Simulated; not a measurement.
Take the following structure.

```
Ga P
1.0
     4.19691    0.00000    0.00000
    -2.09846    3.63463    0.00000
     0.00000    0.00000   17.74904
Ga P
6 6
Direct
  0.66667 0.33333 0.76871
  0.66667 0.33333 0.89796
  0.33333 0.66667 0.10204
  0.33333 0.66667 0.23129
  0.00000 0.00000 0.43537
  0.00000 0.00000 0.56463
  0.33333 0.66667 0.72406
  0.00000 0.00000 0.94261
  0.00000 0.00000 0.05739
  0.66667 0.33333 0.27594
  0.66667 0.33333 0.39072
  0.33333 0.66667 0.60928
```

Characterise the structure given above.

The solid is GaP. It belongs to space group R-3m (No. 166) and has a rhombohedral (trigonal R) lattice. It has 12 atoms to the cell (6 Ga, 6 P). Each Ga has three P and one Ga in a distorted tetrahedral arrangement (2.55 Å to P, 2.29 Å to Ga). Around each P lie three Ga and one P in a distorted tetrahedral arrangement (2.55 Å to Ga, 2.04 Å to P). The bonds build a three-dimensional framework.

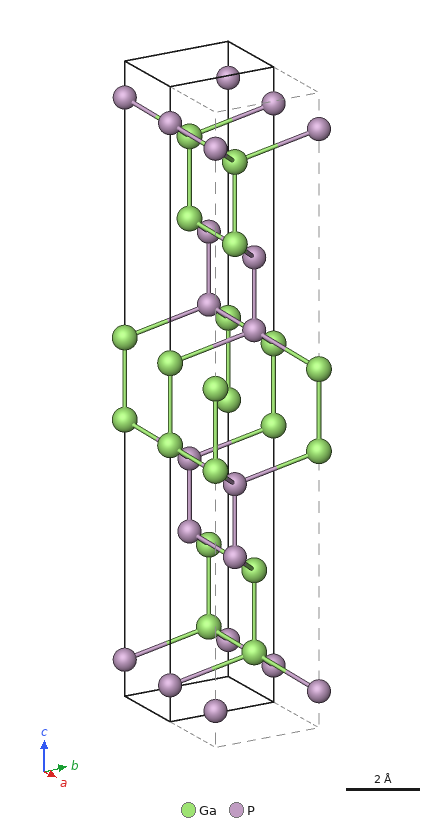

Ball-and-stick drawing of the structure, looking slightly off an axis. A 2×1×1 array of cells is drawn; the conventional unit cell has the solid edges.

Origin of the cell: a structure listed in the Materials Project. The cell was then strained or its atoms displaced on purpose. An electronic-structure calculation with the program was run on it.

At this level of theory the cell isn't at rest (force components up to 2.7 eV/Å), so its distances can differ from those at equilibrium, the more so the softer the solid.

The PBEsol single point behind this (4 atoms in its input) took 9.7 s of wall time on one thread (processor not recorded). The program was a development build.
